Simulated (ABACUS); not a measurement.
# A series of single points on LaMg

System: LaMg (2 atoms in the cell).
Method: Kohn-Sham DFT of a periodic cell, PBE, PseudoDojo NC SR 0.4.1 PBE standard, no spin polarisation (ABACUS 3.10.1).

The 7 runs differ only in the geometry, by an even scaling of the cell at fixed fractional positions. The structure derives from an entry of the Crystallography Open Database.

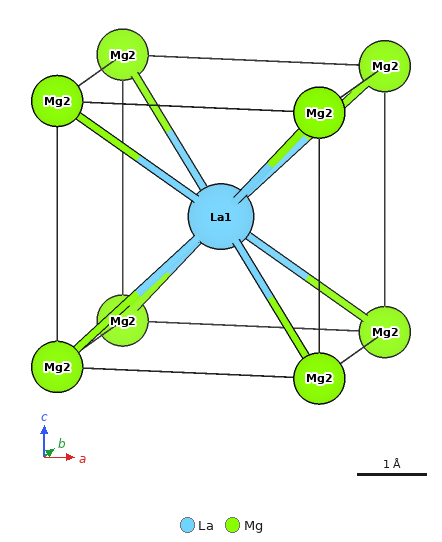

Figure 1. The structure of run 4 (ball-and-stick view of the cell of the calculation, seen slightly off an axis; atoms are numbered from 1 in the order of the input).

### Input file of run 4
```
INPUT_PARAMETERS
suffix              LaMg
calculation         scf
basis_type          pw
pseudo_dir          ./
symmetry            1
dft_functional      pbe
ecutwfc             111
pseudo_rcut         10
nspin               1
nbands              15
ks_solver           dav
smearing_method     fd
smearing_sigma      0.00367493
scf_thr             1e-08
scf_nmax            100
mixing_type         broyden
mixing_beta         0.7
cal_force           1
cal_stress          1
kpar                4
```

### File STRU of run 4
```
ATOMIC_SPECIES
La 138.9055 La.upf
Mg 24.3050 Mg.upf

LATTICE_CONSTANT
1.8897261246

LATTICE_VECTORS
3.9650000000 0.0000000000 0.0000000000
0.0000000000 3.9650000000 0.0000000000
0.0000000000 0.0000000000 3.9650000000

ATOMIC_POSITIONS
Direct

La
0.0
1
0.5000000000 0.5000000000 0.5000000000 1 1 1

Mg
0.0
1
0.0000000000 0.0000000000 0.0000000000 1 1 1
```

### File KPT of run 4
```
K_POINTS
0
Gamma
7 7 7 0 0 0
```

Command:
```bash
OMP_NUM_THREADS=1 mpirun -np 4 abacus > log
```

Run 6 differs from it as follows:
```diff
-3.9650000000 0.0000000000 0.0000000000
-0.0000000000 3.9650000000 0.0000000000
-0.0000000000 0.0000000000 3.9650000000
+4.0171770361 0.0000000000 0.0000000000
+0.0000000000 4.0171770361 0.0000000000
+0.0000000000 0.0000000000 4.0171770361
```

### Results, with one run withheld

```csv
run,volume per atom (Å³),"free energy per atom, from the lowest run given (meV)",pressure (GPa)
1,29.297,16.36,2.66
2,29.921,7.73,1.78
3,30.544,2.36,0.98
4,31.167,0.00,0.25
5,31.791,0.33,−0.41
6,32.414,?,?
7,33.037,8.26,−1.58
```

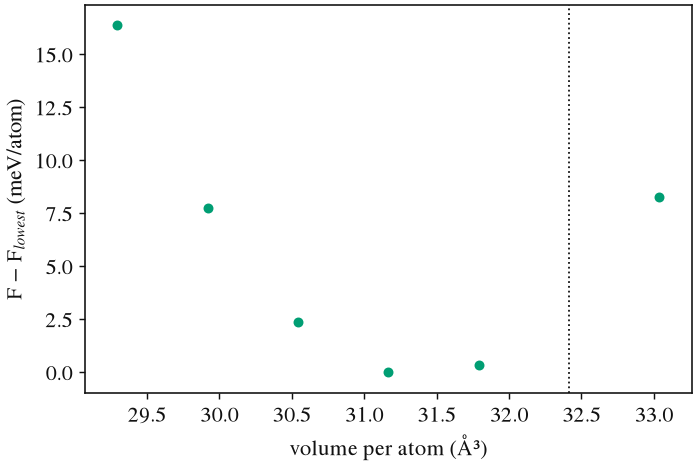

Figure 2. Free energy per atom of the runs given; the dotted line marks run 6.

Fit the runs given and predict run 6.

A cubic polynomial in V^(−2/3) (the Birch–Murnaghan form), fitted to the 6 runs given, misses them by at most 0.01 meV per atom. With x = V^(−2/3) − 0.10151 Å⁻², it reads F = 0.59527 + 1522.3 x + 7.3873e+05 x² − 1.6277e+06 x³ (meV per atom). At run 6 it gives 3.16 meV per atom, and the run itself gives 3.16. The slope of the fit gives a pressure −dF/dV of −1.03 GPa there, and the run prints −1.02 GPa. The fit has its minimum at 31.395 Å³ per atom, where V d²F/dV² gives 34.1 GPa: the bulk modulus at this level, since symmetry fixes the shape and the positions.

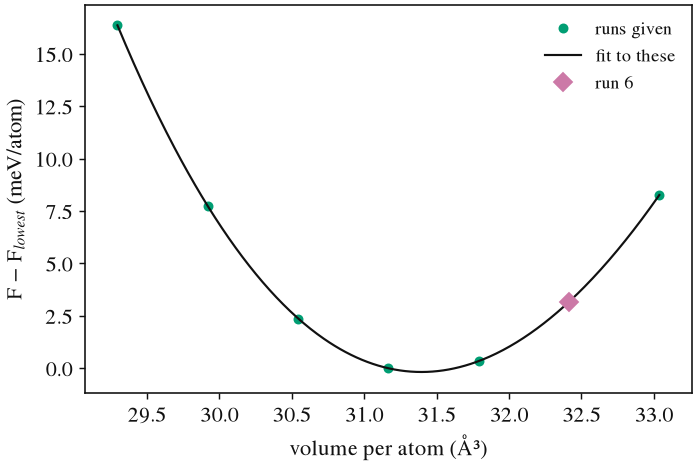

Figure 3. The fit and the withheld run.

### Some lines of the output (run 6)
```
[...]
                          Volume (Bohr^3) = 437.481
                             Volume (A^3) = 64.828
 E_Fermi        0.5941468473         8.0837825724
 E_Fermi        0.5975621003         8.1302494735
 E_Fermi        0.5961902408         8.1115843665
 E_Fermi        0.5961468794         8.1109944049
 E_Fermi        0.5960958294         8.1102998338
 E_KS(sigma->0) -189.0211372643      -2571.7645092349
 E_Fermi        0.5960940542         8.1102756817
 final etot is -2571.7774078 eV
 EFERMI = 8.1102756817 eV
 TOTAL-PRESSURE: -10.232219 KBAR
 !FINAL_ETOT_IS -2571.7774077723611299 eV
```

Cost: 7 timed runs behind this (PBE equation of state; inputs of 2 atoms) took 9 to 13 s of wall time each (median 12 s), on 4 MPI ranks of Intel Xeon Platinum 8488C (Sapphire Rapids). The hosts were shared, so the times are rough.
